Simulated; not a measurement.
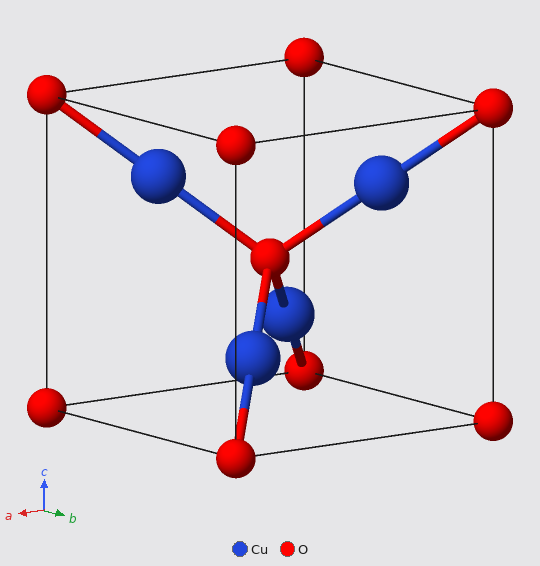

Cu2O, space group Pn-3m:1 (No. 224), a = 4.298 Å, b = 4.298 Å, c = 4.298 Å, α = 90.00°, β = 90.00°, γ = 90.00°

```tsv
site	Wyckoff	x	y	z
Cu	4b	0.2500	0.2500	0.2500
O	2a	0.0000	0.0000	0.0000
```

Origin: coordinates from a relaxation with DFT, PBE, plane waves, PAW.

**Compute the Voronoi cell of each site (no radii): faces and volume.**

```csv
site,faces above 1 % of the sphere,volume (Å³),solid angle by neighbour (%)
Cu,8,14.66,Cu 52 O 48
O,4,10.39,Cu 97 O 3
```

Weighted by multiplicity the volumes add up to the cell volume, 79.4 Å³.

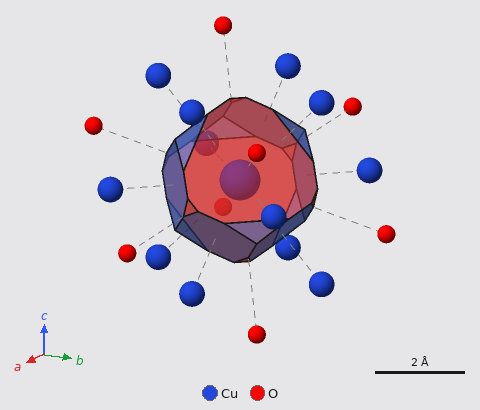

The computed Voronoi cell of Cu, with the neighbours that bound it.

Time and hardware: the PBE relaxation behind this (6 atoms in its input) took 6.8 s of wall time on 4 threads of Arm Neoverse V2, with a peak memory of 0.43 GiB. The host was shared, and the program was a development build.
